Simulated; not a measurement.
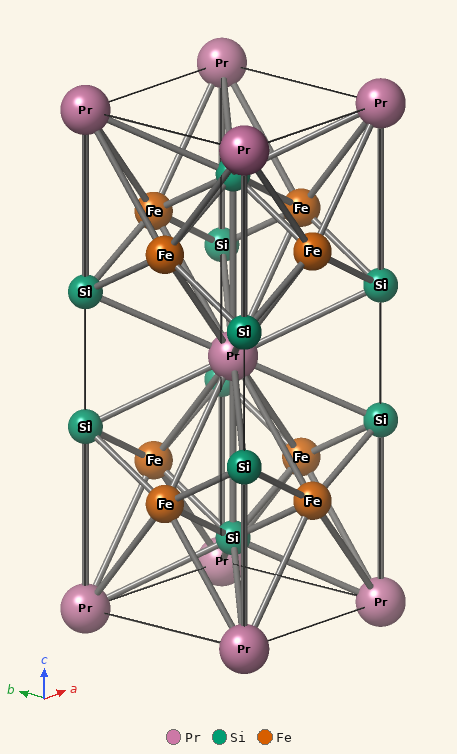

A ball-and-stick picture of a crystal structure, seen from a general direction. One conventional unit cell is framed, with atoms on its boundary repeated.

The cell measures a = 4.054 Å, b = 4.054 Å, c = 10.108 Å, α = 90.00°, β = 90.00°, γ = 90.00°.

Bonds shown: Fe–Pr up to 3.65 Å, Fe–Si up to 2.94 Å, Pr–Si up to 4.00 Å (cut-off distances).

Q: Read off the composition.

A: PrFe$_{2}$Si$_{2}$. The cell holds 2 Pr, 4 Fe, 4 Si, counting shared atoms by their share.

Q: What space-group symmetry does the structure have?

A: I4/mmm (No. 139), with Pr on 2a, Si on 4e and Fe on 4d.

Q: Which known structure type is this?

A: ThCr₂Si₂ type.

Q: What is Pr bonded to?

A: Each Pr has ten Si and eight Fe (about 3.2 to 3.7 Å to Si, 3.2 Å to Fe). Some metal-metal contacts may not be counted.

Q: Describe the bonded network.

A: The bonds build a three-dimensional framework.

Where the cell comes from: a structure as deposited in the Crystallography Open Database, scaled to 102.5 % of the listed volume. No relaxation was applied. It went into a calculation with the program.

At this level of theory the cell isn't at rest (compressed, at 15 GPa), so its distances can differ from those at equilibrium, the more so the softer the solid.

Run time: the run behind this (5 atoms in its input) took 3.1 min on one thread (processor not recorded). The program was a development build.
